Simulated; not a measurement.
CuI. A set of calculations on one system.

Space group P6_3mc; spin-polarised.

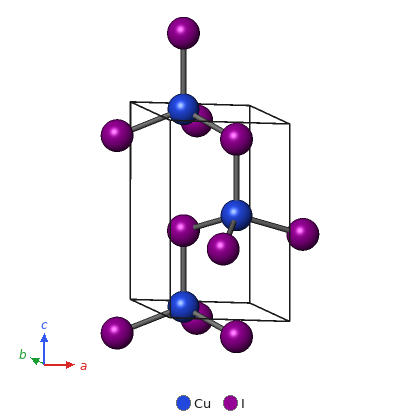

The conventional cell.

The calculation's input:

```
crystal:
  lattice:
    - [4.31, 0.0, 0.0]
    - [-2.155, 3.7325694903, 0.0]
    - [0.0, 0.0, 7.09]
  atoms:
    - { symbol: Cu, position: [0.3333333333, 0.6666666667, 0.0], spin: 1.0 }
    - { symbol: Cu, position: [0.6666666667, 0.3333333333, 0.5], spin: 1.0 }
    - { symbol: I, position: [0.3333333333, 0.6666666667, 0.385] }
    - { symbol: I, position: [0.6666666667, 0.3333333333, 0.885] }
magnetization:
  spin_polarized: true
basis:
  ecutwfc: 500
  fft_grid_basis: typed
kpoints:
  mp_grid: { grid: [9, 9, 4] }
hamiltonian:
  xc: pbe
  pseudopotentials: { kind: paw }
scf:
  occupations: { method: gaussian, width: 0.05 }
output:
  forces: true
  stress: true
  eigenvalues: true
  bader: true
  write_density: true
  volumetric_format: npy
  populations: true
  elf: true
```

Command:

```sh
dft run input.yaml --threads 2 --pin off --max-ram 4096MiB --backend cpu --events-out ev --progress --plain --runs-dir out
```

The picture shows the conventional cell (a = 4.31 Å, b = 4.31 Å, c = 7.09 Å, α = 90.00°, β = 90.00°, γ = 120.00°).

Method: DFT PBE, scalar-relativistic, plane waves, PAW.

Core electrons are frozen (PAW), so the maps are meaningful between the atoms, not at the nuclei.

### 1. Bonding charge

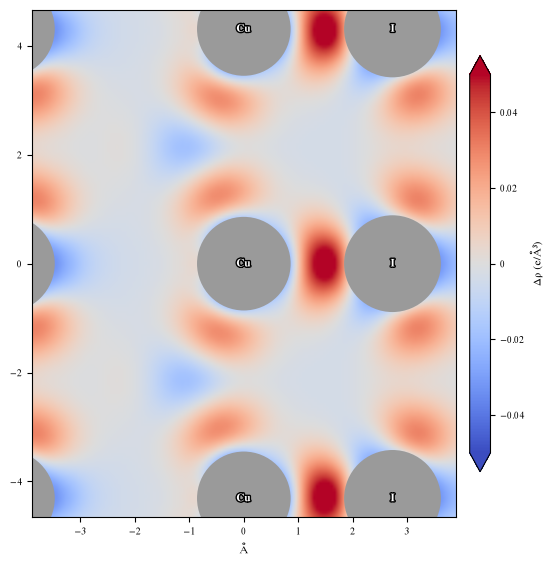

Deformation density (self-consistent density less superposed neutral spherical atoms): a map on the (11̄0) plane of the conventional cell, with grey discs over the atomic cores. Cores are masked to 0.9 Å (Cu) and 0.9 Å (I).

What does the deformation density say about the bonding?

Cu–I (2.62 Å): Δρ is +0.07 e/Å³ at the midpoint (this contact isn't in the plane drawn).
- Over the whole cell, outside the masked cores, the largest gain, 0.07 e/Å³, lies 1.2 Å from an iodine nucleus and 1.5 Å from a copper one, and the largest loss, 0.03 e/Å³, lies 1.0 Å from an iodine nucleus.
- The rearranged charge, half the integral of |Δρ|, is about 0.14 e an atom.
- Bader charges: Cu +0.32 and I −0.32 e.

### 2. States by energy

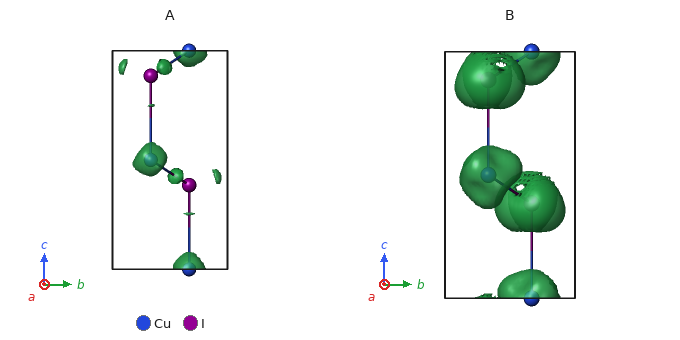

CuI: densities of the states in two energy windows, as isosurfaces (each at a level of its own) in the conventional cell.

The windows, about the valence-band maximum, are −5.5 to −3.4 eV and −0.6 to 0.0 eV. Which panel shows which?

Panel A: −5.5 to −3.4 eV, a separate group of bands, mainly I 5p (70 %) and Cu 3d (20 %).
Panel B: −0.6 to 0.0 eV, the top of the valence band, mainly Cu 3d (60 %) and I 5p (40 %).
The characters are Löwdin shares on a minimal set of atomic orbitals.

### 3. Moving an atom

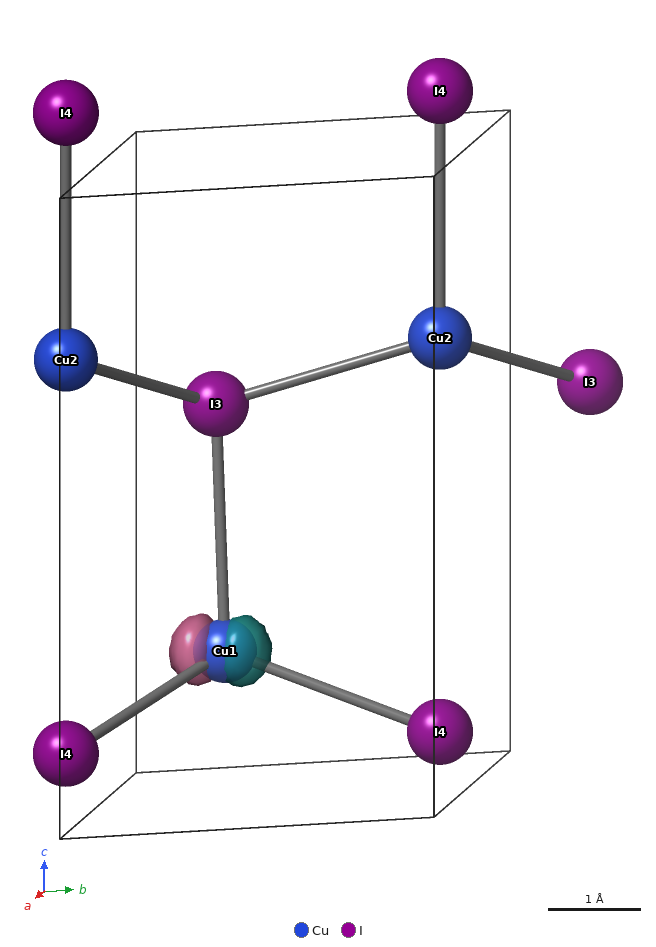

CuI: one atom of the 4-atom cell (and its periodic copies) was moved a little. Density after less density before, teal at +4 and pink at −4 e/Å³, seen slightly off an axis; cell a = 4.31 Å, b = 4.31 Å, c = 7.09 Å, α = 90.00°, β = 90.00°, γ = 120.00°. The lobes lie largely inside the PAW sphere, where the density is a smoothed one.

Which atom moved, and which way?

Cu1 moved towards the teal lobe, to the right in the picture. In the run the shift was 0.10 Å along [1 2 0] in the axes of the cell drawn.

What restoring force does the calculation give for this move?

The force on it changes by 0.33 eV/Å along the move, against it: a stiffness of about 3.3 eV/Å² for this sublattice shift.

### 4. Another level of theory

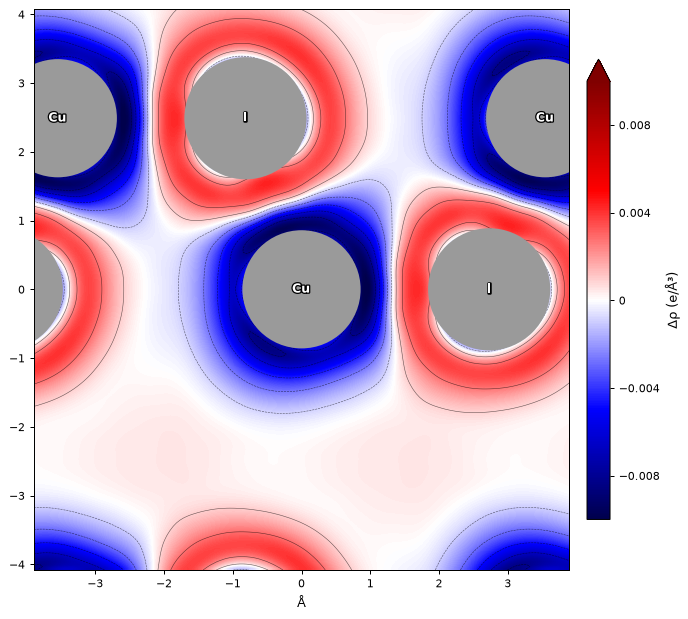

CuI: difference of two self-consistent densities at the same geometry, ρ(r2SCAN) − ρ(PBE), on the (110) plane of the conventional cell. Grey discs cover the cores, where the PAW densities can't be compared. Cores are masked to 0.9 Å (Cu) and 0.9 Å (I).

Both runs: unnamed code, scalar-relativistic, plane waves and PAW, same cutoff, k-points and PAW files (made with PBE).

What differs between the two levels of theory?

Against PBE, and outside the masked cores, the largest gain lies at the edge of the masked core of I, and the largest loss lies at the edge of the masked core of Cu.
Bader charges are Cu +0.32 and I −0.32 e with PBE and Cu +0.39 and I −0.39 e with r2SCAN.
At this volume the pressure is 0 GPa with PBE and −2 GPa with r2SCAN.
The gap on the mesh is 1.10 eV with PBE and 1.59 eV with r2SCAN.

### 5. Change of volume

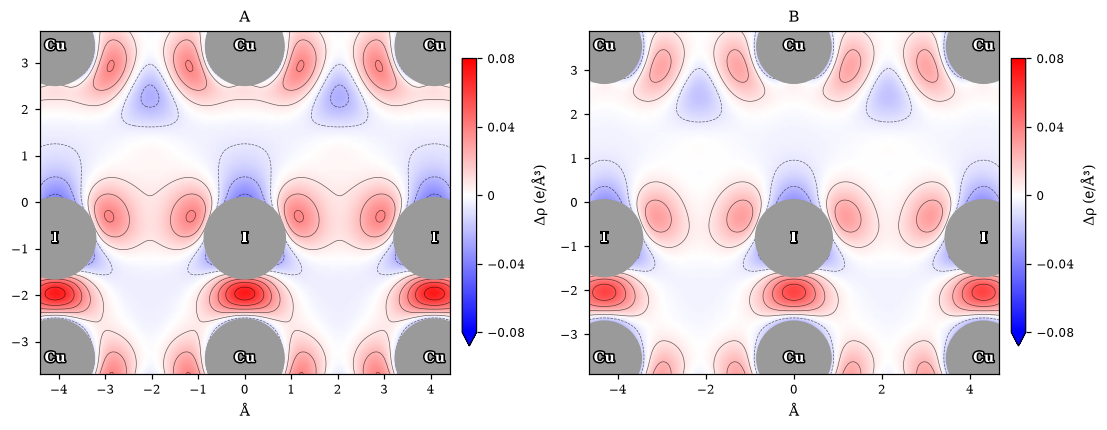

CuI: deformation density on the (100) plane of the conventional cell at two volumes, with the same fractional coordinates and one colour scale. Grey discs cover the cores.

Which panel is the larger cell, by how much, and what changes?

B is the larger cell: A has 85 % of the volume of B. The pressure is −0.4 GPa in B and 8.7 GPa in A. Bader charges in B: Cu +0.32 and I −0.32 e; in A: Cu +0.27 and I −0.27 e. The rearranged charge is 0.14 e an atom in B and 0.16 e in A. The scaled cell isn't relaxed: forces reach 0.4 eV/Å.

### 6. Putting it together

Charge passes from Cu (Pauling electronegativity 1.90) to I (2.66), the direction that the scale predicts; the Bader charges fall short of whole formal charges, as they usually do. The two pressures give a mean stiffness −ΔP/Δln V of about 56 GPa over this range, with the atoms held at their fractional positions.

Run times: 110 s (base cell), 2.1 min (state densities), 2.4 min (moved atom), 100 s (r2SCAN) and 64 s (scaled cell), on 2 threads of Arm Neoverse N1, with other jobs on the host.
